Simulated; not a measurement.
Structure data:

```xyz
24
Lattice="7.0680 0.0000 0.0000 0.0000 7.0680 0.0000 0.0000 0.0000 7.0680" Properties=species:S:1:pos:R:3 pbc="T T T"
Y     3.5340    0.0000    3.5340
Y     1.7670    1.7670    1.7670
Ni    0.8835    4.4175    0.8835
Ni    0.8835    6.1845    2.6505
Ni    2.6505    6.1845    0.8835
Ni    2.6505    4.4175    2.6505
Y     3.5340    3.5340    0.0000
Y     1.7670    5.3010    5.3010
Ni    0.8835    0.8835    4.4175
Ni    0.8835    2.6505    6.1845
Ni    2.6505    2.6505    4.4175
Ni    2.6505    0.8835    6.1845
Y     0.0000    0.0000    0.0000
Y     5.3010    1.7670    5.3010
Ni    4.4175    4.4175    4.4175
Ni    4.4175    6.1845    6.1845
Ni    6.1845    6.1845    4.4175
Ni    6.1845    4.4175    6.1845
Y     0.0000    3.5340    3.5340
Y     5.3010    5.3010    1.7670
Ni    4.4175    0.8835    0.8835
Ni    4.4175    2.6505    2.6505
Ni    6.1845    2.6505    0.8835
Ni    6.1845    0.8835    2.6505
```

> Before looking at a picture, describe the arrangement of atoms.

The material is YNi2. It belongs to space group Fd-3m (No. 227) and has a face-centred cubic lattice. Prototype: cubic Laves phase (C15, MgCu₂ type). The cell has 24 atoms, namely 8 Y, 16 Ni. Y bonds to twelve Ni and four Y (2.93 Å to Ni, 3.06 Å to Y). Each Ni has six Y and six Ni (2.93 Å to Y, 2.50 Å to Ni). The bonds build a three-dimensional framework.

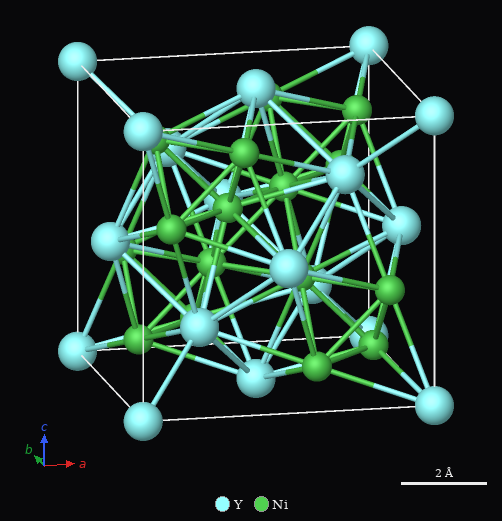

This ball-and-stick model is shown slightly off an axis. The conventional unit cell is drawn as a box.

The model was built from a structure as deposited in the Crystallography Open Database, with elements exchanged, so it need not be a known form of the compound. Relaxation method: DFT PBEsol, scalar-relativistic, plane waves, PAW.

Run time: the PBEsol cell relaxation behind this (6 atoms in its input) took 58 s on one thread of Arm Neoverse V1, with a peak memory of 0.49 GiB. Launch command: `dft run input.yaml --threads 1 --pin off --max-ram 2560MiB --backend cpu --events-out ev --progress --plain --runs-dir out`. The host was shared, and the program was a development build.
